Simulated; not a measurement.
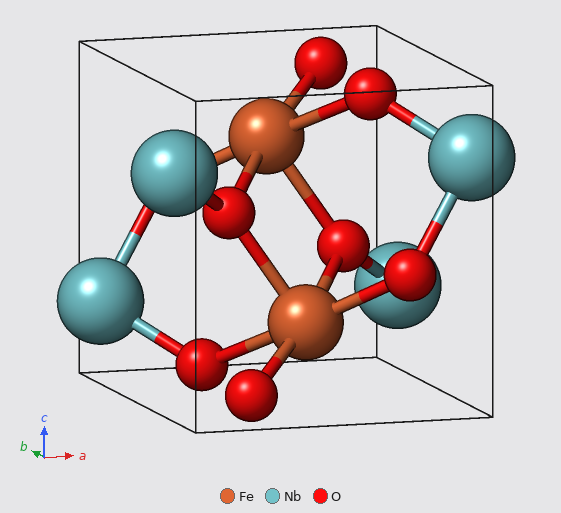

Crystal structure, ball-and-stick style, seen slightly off an axis. The lines enclose the conventional unit cell; boundary atoms appear with their images.

NbFeO4, space group P2/c (No. 13), a = 4.61 Å, b = 5.58 Å, c = 4.96 Å, α = 90.00°, β = 90.06°, γ = 90.00°.

Setup: DFT, PAW plane waves, PBE+U; wavefunction cutoff 420 eV, k-points about 0.38 Å⁻¹ apart, Fermi-Dirac smearing of 0.014 eV, U_eff = 5.37 eV on Fe d, U_eff = 3.00 eV on Nb d, collinear spins. The state is antiferromagnetic, in a cell of 12 atoms.

What is the band gap, if any?

Answer. A semiconductor at this level, with a gap of 2.74 eV on the k-mesh (the true edges may lie between mesh points, so the gap can be somewhat smaller).

How far is the cell from zero pressure?

Answer. The computed pressure is 13.6 GPa (compressed: it would expand). The stress isn't hydrostatic: its largest component is 14.9 GPa in size.

About the cell: it is a structure as deposited in the Crystallography Open Database, scaled to 98.3 % of the listed volume, and it is unrelaxed. It was run through an electronic-structure code as a DFT input.

At this level of theory the cell isn't at rest (compressed, at 14 GPa and force components up to 0.9 eV/Å), so its distances can differ from those at equilibrium, the more so the softer the solid, and its magnetic state may change on relaxation.

The run behind this (12 atoms in its input) took 90 s on 2 threads of Intel Xeon Platinum 8559C (Emerald Rapids). Command: `dft run input.yaml --threads 2 --pin off --max-ram 5120MiB --backend cpu --events-out ev --progress --plain --runs-dir out`. The host was shared, and the program was a development build.
